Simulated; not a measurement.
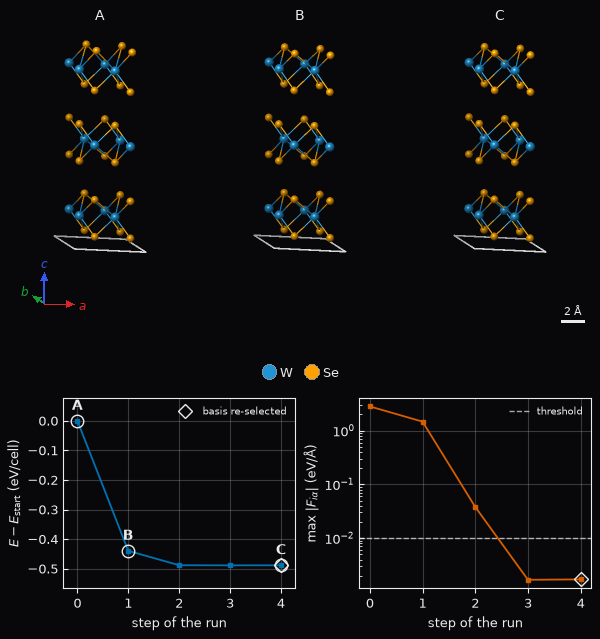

Frames of a relaxation of crystalline WSe2 (set up in P1), marked on the history of the run. A ball-and-stick model of the 2 × 2 repeat of the cell, outlined in the plane, without the vacuum, seen slightly off an axis.

These are results of an electronic-structure code, DFT PBEsol, scalar-relativistic, plane waves, PAW, not measurements. (plane-wave cutoff 420 eV; k-point mesh 12 × 12 × 1; occupations gaussian; smearing width 0.05 eV; no spin polarisation; cell and atoms relaxed; force threshold 0.01 eV/Å; at most 80 steps)

Question: Describe the path.

Answer: After 3 accepted moves (4 points after the start) the energy has fallen by 0.488 eV per cell of the calculation. Largest force component: 2.8 eV/Å at the start, 0.0017 eV/Å at the end. At 1 point the geometry stayed and the basis and grid were re-selected for the new cell (energy shift of 0.2 meV per cell of the calculation at most each time). The largest move relative to the structure's centre is that of a Se atom, 0.25 Å at 23° to the normal (−c side). Largest moves by element: Se 0.25 Å, W 0.06 Å. In the plane the drawn cell goes a 6.542 → 6.543 Å (0.0 %), b 6.542 → 6.543 Å (0.0 %). Some distances before and after: Se–W 2.787 → 2.523 Å, Se–W 2.721 → 2.523 Å, Se–W 2.592 → 2.522 Å. Among the angles between lasting bonds that change: W–Se–W 72.9° → 80.9°, Se–W–Se 72.9° → 80.9°, Se–W–Se 89.5° → 83.1°. The space group, which depends on the tolerance, stays P1 (No. 1). The run took 2.3 min on 2 threads of AMD EPYC 9R45 96-Core Processor (Zen 5) (shared host), peak memory 1.5 GiB. Energy changes below include the shifts from bases selected anew. From step 0 to 1: a Se atom moves most (0.26 Å), energy −0.439 eV per cell of the calculation. From step 1 to 4: a Se atom moves most (0.04 Å), energy −48.9 meV per cell of the calculation.

| step | E − E(0), meV/atom | largest force component, eV/Å | note |
| --- | --- | --- | --- |
| 0 | 0.00 | 2.8186 |  |
| 1 | -48.81 | 1.4680 |  |
| 2 | -54.22 | 0.0379 |  |
| 3 | -54.27 | 0.0017 |  |
| 4 | -54.24 | 0.0017 | same geometry, new basis |

Limits of the set-up: without a dispersion correction the spacing of layers or molecules that only dispersion holds together is unreliable.
